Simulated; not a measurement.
# ReW$_{15}$S$_{32}$ (charge +1): geometry relaxation (part 4 of 4)

Continued. System: ReW$_{15}$S$_{32}$ (defect cell, 48 atoms in the cell, total charge +1). Method: DFT PBE+D3(BJ), scalar-relativistic, plane waves, PAW, spin-polarised; cutoff 420 eV, 2×2×2 k-mesh, Gaussian smearing of 0.01 eV, collinear spins. The structure derives from a Materials Project entry. It belongs to a series of runs on one base structure; here: Re on a W site (c), charge +1, atoms relaxed at the host's cell, started again with a moment of 2 μB.

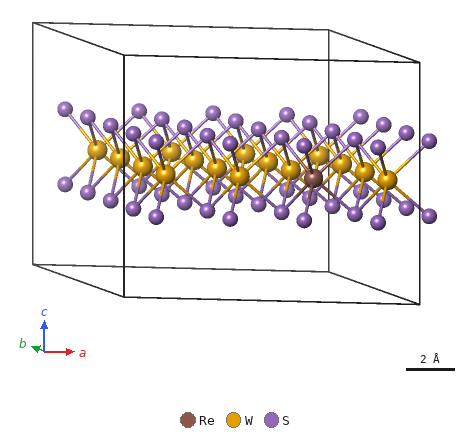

Fig. 1: The geometry at step 2 of the log (ball-and-stick view of the cell of the calculation, with the vacuum cut short, seen slightly off an axis; bonded neighbours outside the cell are drawn too).

Input
```yaml
crystal:
  lattice:
    - [6.3194333884, -10.9455797038, 0.0]
    - [6.3194333884, 10.9455797038, 0.0]
    - [0.0, 0.0, 16.939467192]
  atoms:
    - { symbol: Re, position: [0.6666666667, 0.0833333333, 0.0], spin: 2.0 }
    - { symbol: W, position: [0.4169289639, 0.08336243, 0.0] }
    - { symbol: W, position: [0.1665127541, 0.0830255083, 0.0] }
    - { symbol: W, position: [0.9164334662, 0.08336243, 0.0] }
    - { symbol: W, position: [0.66663757, 0.3330710361, 0.0] }
    - { symbol: W, position: [0.4167001882, 0.3332998118, 0.0] }
    - { symbol: W, position: [0.1665996237, 0.3332998118, 0.0] }
    - { symbol: W, position: [0.9164334662, 0.3330710361, 0.0] }
    - { symbol: W, position: [0.6669744917, 0.5834872459, 0.0] }
    - { symbol: W, position: [0.4167001882, 0.5834003763, 0.0] }
    - { symbol: W, position: [0.1665127541, 0.5834872459, 0.0] }
    - { symbol: W, position: [0.9166493364, 0.5832986729, 0.0] }
    - { symbol: W, position: [0.66663757, 0.8335665338, 0.0] }
    - { symbol: W, position: [0.4169289639, 0.8335665338, 0.0] }
    - { symbol: W, position: [0.1667013271, 0.8333506636, 0.0] }
    - { symbol: W, position: [0.9166493364, 0.8333506636, 0.0] }
    - { symbol: S, position: [0.831820277, 0.1659101385, 0.9076086091] }
    - { symbol: S, position: [0.5840898615, 0.1659101385, 0.9076086091] }
    - { symbol: S, position: [0.3334215953, 0.1666513325, 0.9069302] }
    - { symbol: S, position: [0.0832297372, 0.1666513325, 0.9069302] }
    - { symbol: S, position: [0.8332732821, 0.4165465641, 0.9068227056] }
    - { symbol: S, position: [0.5833486675, 0.4165784047, 0.9069302] }
    - { symbol: S, position: [0.3333333333, 0.4166666667, 0.9069227123] }
    - { symbol: S, position: [0.0832297372, 0.4165784047, 0.9069302] }
    - { symbol: S, position: [0.8334382837, 0.6667191418, 0.9068527789] }
    - { symbol: S, position: [0.5833486675, 0.6667702628, 0.9069302] }
    - { symbol: S, position: [0.3334215953, 0.6667702628, 0.9069302] }
    - { symbol: S, position: [0.0832808582, 0.6667191418, 0.9068527789] }
    - { symbol: S, position: [0.8332732821, 0.9167267179, 0.9068227056] }
    - { symbol: S, position: [0.5840898615, 0.918179723, 0.9076086091] }
    - { symbol: S, position: [0.3334534359, 0.9167267179, 0.9068227056] }
    - { symbol: S, position: [0.0832808582, 0.9165617163, 0.9068527789] }
    - { symbol: S, position: [0.831820277, 0.1659101385, 0.0923913909] }
    - { symbol: S, position: [0.5840898615, 0.1659101385, 0.0923913909] }
    - { symbol: S, position: [0.3334215953, 0.1666513325, 0.0930698] }
    - { symbol: S, position: [0.0832297372, 0.1666513325, 0.0930698] }
    - { symbol: S, position: [0.8332732821, 0.4165465641, 0.0931772944] }
    - { symbol: S, position: [0.5833486675, 0.4165784047, 0.0930698] }
    - { symbol: S, position: [0.3333333333, 0.4166666667, 0.0930772877] }
    - { symbol: S, position: [0.0832297372, 0.4165784047, 0.0930698] }
    - { symbol: S, position: [0.8334382837, 0.6667191418, 0.0931472211] }
    - { symbol: S, position: [0.5833486675, 0.6667702628, 0.0930698] }
    - { symbol: S, position: [0.3334215953, 0.6667702628, 0.0930698] }
    - { symbol: S, position: [0.0832808582, 0.6667191418, 0.0931472211] }
    - { symbol: S, position: [0.8332732821, 0.9167267179, 0.0931772944] }
    - { symbol: S, position: [0.5840898615, 0.918179723, 0.0923913909] }
    - { symbol: S, position: [0.3334534359, 0.9167267179, 0.0931772944] }
    - { symbol: S, position: [0.0832808582, 0.9165617163, 0.0931472211] }
  host:
    lattice:
      - [3.1597166942, 0.0, 0.0]
      - [-1.5798583471, 2.7363949259, 0.0]
      - [0.0, 0.0, 16.939467192]
    atoms:
      - { symbol: W, position: [0.3333333333, 0.6666666667, 0.0] }
      - { symbol: S, position: [0.6666666667, 0.3333333333, 0.9069626205] }
      - { symbol: S, position: [0.6666666667, 0.3333333333, 0.0930373795] }
total_charge: 1
basis:
  ecutwfc: 420
  xc_grid: 2
kpoints:
  mp_grid: { grid: [2, 2, 2], shift: [0.0, 0.0, 0.0] }
hamiltonian:
  xc: pbe
  dispersion: d3bj
scf:
  occupations: { method: gaussian, width: 0.01 }
output:
  forces: true
  stress: false
  eigenvalues: true
  populations: true
  charged_corrections:
    defect_position: [0.66666667, 0.08333333, 0.0]
    epsilon: [[5.6101, 0.0, 0.0], [0.0, 5.6101, 0.0], [0.0, 0.0, 1.4325]]
  write_density: true
  write_potential: true
  elf: true
  volumetric_format: npy
magnetization:
  spin_polarized: true
relax:
  adjacent_minimum: "off"
  f_tol: 0.025
  max_steps: 45
```

Launch command:
```bash
dft run input.yaml --threads 4 --pin off --max-ram 10240MiB --backend cpu --events-out ev --progress --plain --runs-dir out
```

Key numbers

- outcome: converged
- electrons treated: 416
- free energy: −195560.9255 eV
- Fermi energy: 0.633 eV
- gap on the k-point mesh: 1.93 eV
- net moment of the cell: 0.00 μB
- integrated absolute moment: 0.00 μB
- final volume: 2343.40 Å³
- largest force (length of the vector) at the end: 0.006 eV/Å
- hardware: 4 threads of Intel Xeon (Sapphire Rapids), 32 GiB of memory available, shared host
- wall time: 3.7 min (CPU time 14 min)
- peak memory: 8.2 GiB

Remarks

Notes on the run: starting moments were lost or changed; the exchange-correlation potential is rough where the density is thin. The cell is charged and computed with a neutralising background, so its energy and pressure depend on the cell and aren't those of a real crystal. Spin–orbit coupling is left out, which matters for Re and W.
